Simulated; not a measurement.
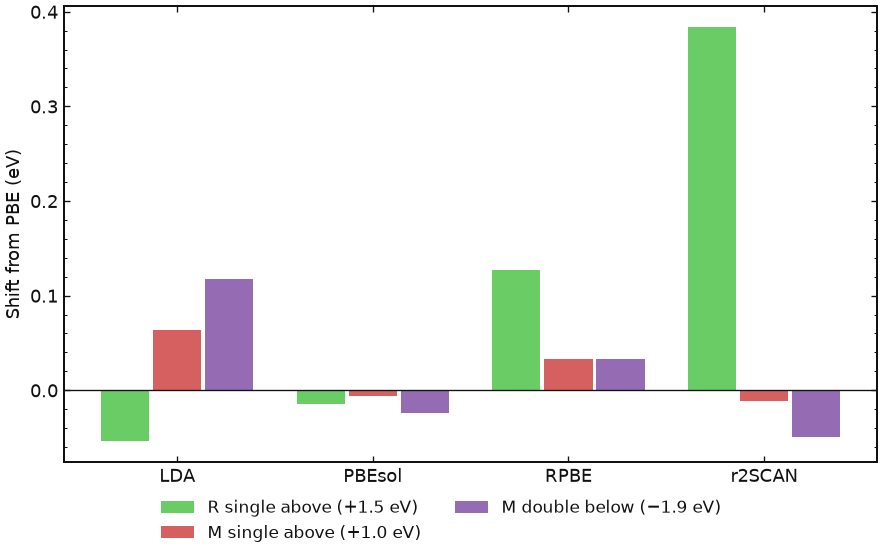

Levels near the Fermi level of CsCl-type AuZn, space group Pm-3m, 2 atoms in the cell (cubic a = 3.147 Å), a metal, by five methods on one cell, as shifts from PBE. Each level is counted from the Fermi level of its run and named by k point, degeneracy (spin aside) and side; the legend gives its PBE energy. The cell is at 5 GPa in PBE.

Which method departs most from PBE, and how?

r2SCAN: it moves R single above by +0.38 eV, M single above by −0.01 eV and M double below by −0.05 eV. At these levels the other methods stay within 0.13 eV of PBE.

```
method  R single above (eV)  M single above (eV)  M double below (eV)
   LDA                 1.45                 1.02                −1.76
   PBE                 1.51                 0.96                −1.88
PBEsol                 1.49                 0.95                −1.91
  RPBE                 1.63                 0.99                −1.85
r2SCAN                 1.89                 0.95                −1.93
```

Settings. LDA: all-electron LAPW, 8×8×8 k mesh, Gaussian smearing of 0.05 eV. PBE: all-electron LAPW, 8×8×8 k mesh, Fermi-Dirac smearing of 0.05 eV. PBEsol: all-electron LAPW, 8×8×8 k mesh, Fermi-Dirac smearing of 0.05 eV. RPBE: all-electron LAPW, 8×8×8 k mesh, Gaussian smearing of 0.1 eV. r2SCAN: all-electron LAPW, 8×8×8 k mesh, Fermi-Dirac smearing of 0.05 eV. No run carries moments or holds spin-orbit coupling.

Spin-orbit coupling is left out, which matters for Au. The meshes or smearings differ, which moves the Fermi levels by some hundredths of an eV or more.

Wall-clock times with 2 atoms in the input: PBE single point, 7.2 s; LDA single point, 11 s; RPBE single point, 12 s; PBEsol band structure, 15 s; r2SCAN band structure, 22 s. They ran on one thread of various AMD EPYC, Arm Neoverse and Intel Xeon processors. Launch command: `dft run input.yaml --threads 1 --pin off --max-ram 3072MiB --backend cpu --events-out ev --progress --plain --runs-dir out`. This isn't a like-for-like benchmark. The hosts were shared, and the program was a development build.
